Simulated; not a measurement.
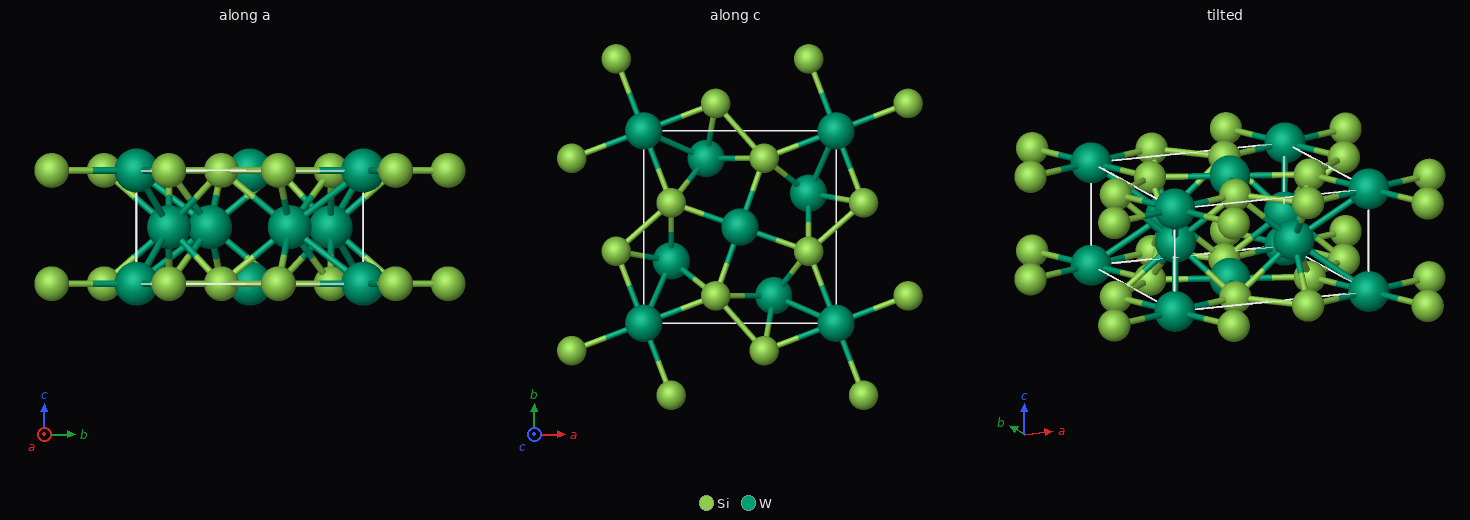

A ball-and-stick rendering, viewed along the a axis, along the c axis and slightly off an axis. The edges of the conventional unit cell are marked. A few atoms beyond the faces are included. Cell: a = 6.630 Å, b = 6.630 Å, c = 3.312 Å, α = 90.00°, β = 90.00°, γ = 90.00°.

Describe the arrangement of the atoms.

The formula is Si$_{2}$W$_{3}$. Space group P4/m (No. 83), lattice primitive tetragonal. The cell has 10 atoms, namely 4 Si, 6 W. The numbers of neighbours within bonding distance are Si 9 and W 4 to 12 (mean 8.0). Some metal-metal contacts may not be counted.

It goes back to a structure listed in the Materials Project. The cell was then strained or its atoms displaced on purpose. It went into a calculation with the program.

Run time: the PBE single point behind this (10 atoms in its input) needed 36 s on 2 threads of Intel Xeon at 2.5 GHz (Skylake/Cascade Lake), with a peak memory of 0.77 GiB. The host was shared with other jobs. The program was a development build.
